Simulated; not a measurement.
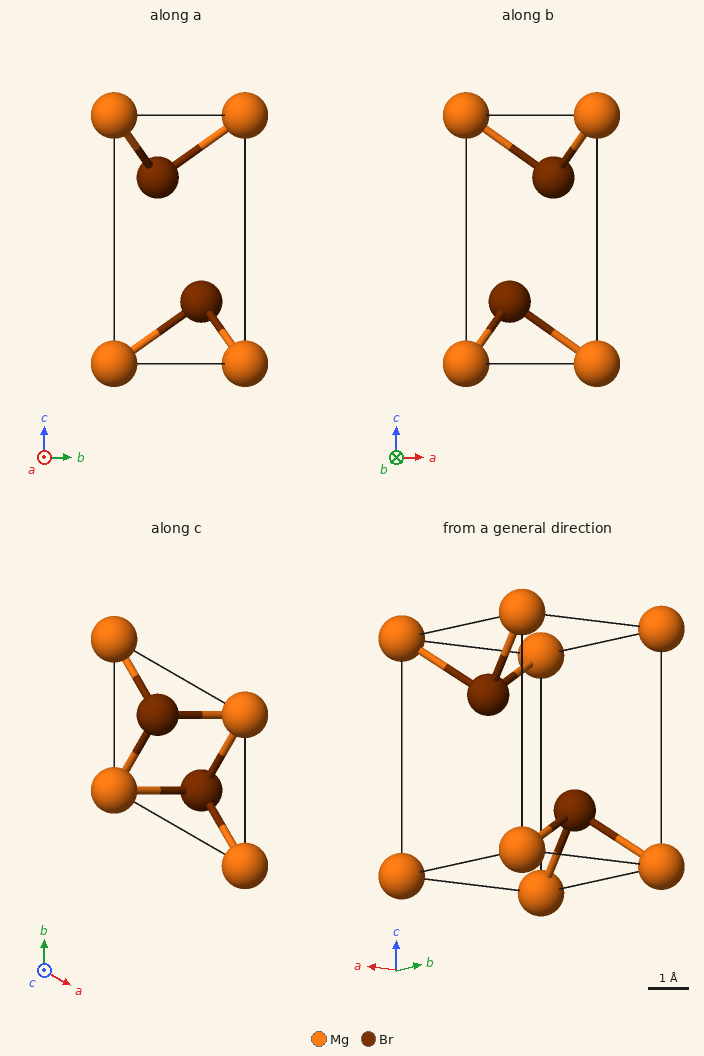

View along the a axis, along the b axis, along the c axis and from a general direction, drawn as a ball-and-stick model. The edges of the conventional unit cell are marked.

Cell constants: a = 3.81 Å, b = 3.81 Å, c = 6.26 Å, α = 90.00°, β = 90.00°, γ = 120.00°.

Counted as bonded: Br–Mg up to 3.39 Å (cut-off distances).

> What composition does the cell have?

MgBr2. The cell holds 1 Mg, 2 Br, counting shared atoms by their share.

> Which known structure type is this?

Cadmium iodide (CdI₂, 1T) type.

> What is the coordination of Br?

Each Br has three Mg in a trigonal pyramidal arrangement at about 2.7 Å.

The initial geometry was a structure as deposited in the Crystallography Open Database. Earlier steps of the study may have refined or changed the cell and positions. A calculation with the program used it as input.

Cost: a run of the PBEsol single point behind this (3 atoms in its input) took 2.7 s on one thread of Arm Neoverse V1, with a peak memory of 0.31 GiB. The host was shared with other jobs. The program was a development build.
